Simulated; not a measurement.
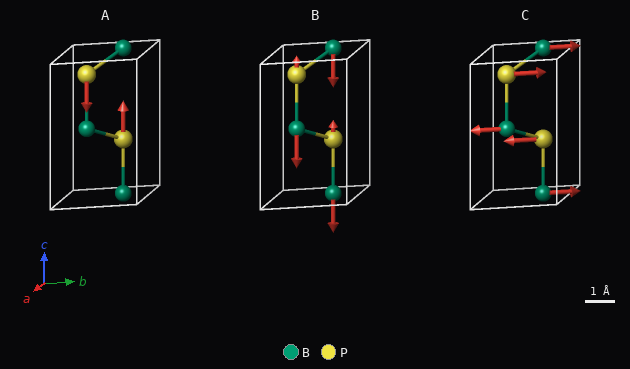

Three optical modes of crystalline BP relaxed at 3 GPa at the zone centre, in no order (one member of each degenerate set). The red arrows are the displacements of the atoms (eigenvector over the root of the mass), of arbitrary overall length and sign. Style: ball-and-stick. Shown: the cell of the calculation, slightly off an axis.

Level of theory: DFT LDA, scalar-relativistic, plane waves, PAW. Settings: plane-wave cutoff 420 eV; k-point mesh 12 × 12 × 6; occupations fixed; target pressure 3 GPa; no spin polarisation.

Frequencies are those without the non-analytic (LO–TO) term.

**Order them from the lowest to the highest frequency (imaginary ones first).**

C (212 cm⁻¹), A (528 cm⁻¹), B (821 cm⁻¹). C, E₂: All motion is along b; atoms of one kind move against one another, with no net shift of any sublattice; it mainly bends the B–P bonds; the kinetic energy is shared as P 76 %, B 24 %. A, B₁: The B atoms hardly move; all motion is along c; atoms of one kind move against one another, with no net shift of their sublattice; it stretches the B–P bonds (1.95 Å). B, A₁: The B sublattice moves against the P sublattice, along c; it stretches the B–P bonds (1.95 Å); the kinetic energy is shared as B 74 %, P 26 %.

Timing: the LDA phonon run behind this needed 98 s on one thread of Intel Xeon Platinum 8488C (Sapphire Rapids), with a peak memory of 0.87 GiB. Command: `dft run input.yaml --threads 1 --pin off --max-ram 3072MiB --backend cpu --events-out ev --progress --plain --runs-dir out`. The host was shared with other jobs. The program was a development build.
